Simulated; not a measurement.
Convergence test: the k-point mesh is varied and all else is held.
System: ScCu (Pm-3m, 2 atoms in the cell).
Method: DFT PBE, scalar-relativistic, plane waves, PAW; cutoff 420 eV, Gaussian smearing of 0.1 eV.
ΔE is the free energy less its value at the densest setting, 22×22×22.
Dashed lines or grey bands mark the tolerance: 1 meV/atom and 0.1 GPa.
On logarithmic panels, open markers lie below the reference value and filled ones above.
Values: 1×1×1, 2×2×2, 4×4×4, 6×6×6, 8×8×8, 10×10×10, 12×12×12, 14×14×14, 16×16×16, 18×18×18 and 22×22×22.

### How do the results converge (to 1 meV/atom and 0.1 GPa)?

The free energy is within 1 meV/atom of the densest setting's value from 14×14×14 on. It is off by 1600 meV/atom at 1×1×1, 7.3 meV/atom at 6×6×6 and 2.2 meV/atom at 12×12×12. The pressure is within 0.1 GPa of the densest setting's value from 12×12×12 on. The agreement at 8×8×8 is by chance. It is off by 13 GPa at 1×1×1, 0.17 GPa at 6×6×6 and 0.12 GPa at 10×10×10. The system is metallic at this level.

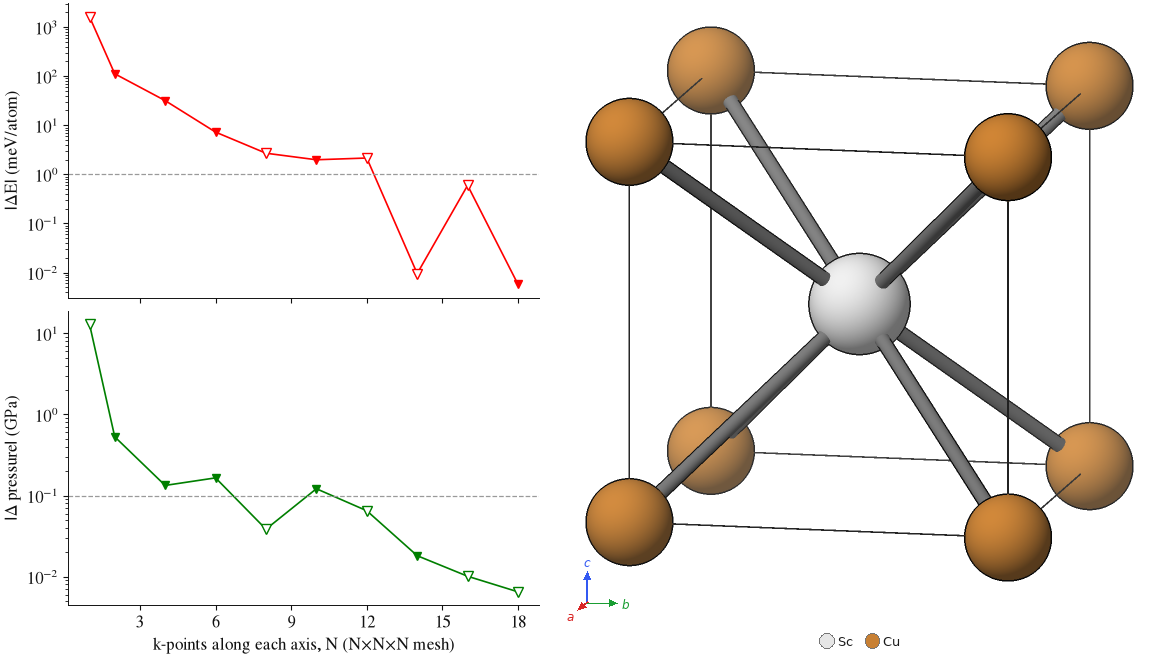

Beside the plot: the structure.

Cost: 11 timed runs behind this (PBE single point; inputs of 2 atoms) took 0.32 to 4.3 s of wall time each (median 1.1 s), on 1 to 2 threads of Arm Neoverse V1 (where recorded). Some hosts were shared with other jobs. The program was a development build.
